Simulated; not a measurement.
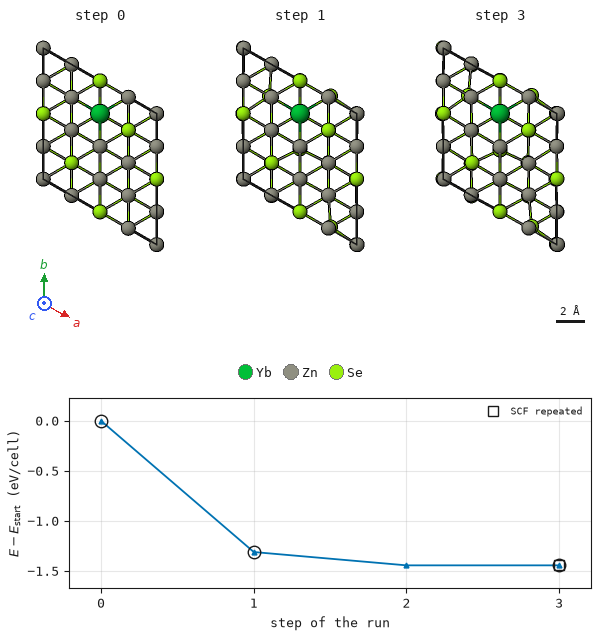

Frames of a relaxation of a defect cell of composition YbZn$_{15}$Se$_{16}$, marked on the history of the run. A ball-and-stick model of the cell of the calculation (origin shifted), seen along the c axis.

Method: DFT PBE+U, scalar-relativistic, plane waves, PAW. Set-up: plane-wave cutoff 420 eV; k-point mesh 2 × 2 × 2; occupations gaussian; smearing width 0.02 eV; mesh shifted by (0.5, 0.5, 0.5); U Yb 6.0 eV; no spin polarisation; atoms relaxed in a fixed cell; force threshold 0.03 eV/Å; at most 40 steps.

Question: What happens along the run?

Answer: The largest moves, 0.28 Å, are those of Se atoms. Largest moves by element: Se 0.28 Å, Zn 0.06 Å. Yb stays in place. The cell stays as it was. Among the contacts that change: Se–Yb 2.482 → 2.765 Å, Se–Zn 2.482 → 2.447 Å. Among the angles between lasting bonds that change: Se–Zn–Se 109.5° → 103.5°, Yb–Se–Zn 109.5° → 104.1°, Zn–Se–Zn 109.5° → 114.3°. The energy falls by 1.443 eV per cell of the calculation in 2 accepted moves (3 points after the start). The largest force component goes from 1.7 to 0.029 eV/Å. 1 step only repeated the SCF at the same geometry. From step 0 to 1: Se atoms move most (0.19 Å), energy −1.310 eV per cell of the calculation. From step 1 to 3: Se atoms move most (0.09 Å), energy −0.133 eV per cell of the calculation.

| step | E − E(0), meV/atom | largest force component, eV/Å | note |
| --- | --- | --- | --- |
| 0 | 0.00 | 1.6616 |  |
| 1 | -40.93 | 0.3480 |  |
| 2 | -45.09 | 0.0292 |  |
| 3 | -45.09 | 0.0292 | same geometry, SCF repeated |

Time and hardware: the PBE+U relaxation behind this (32 atoms in its input) took 66 s (wall time) on 8 threads of Arm Neoverse V2, with a peak memory of 2.5 GiB. Command: `dft run input.yaml --threads 8 --pin off --max-ram 16384MiB --backend cpu --events-out ev --progress --plain --runs-dir out`. The host was shared with other jobs. The program was a development build.
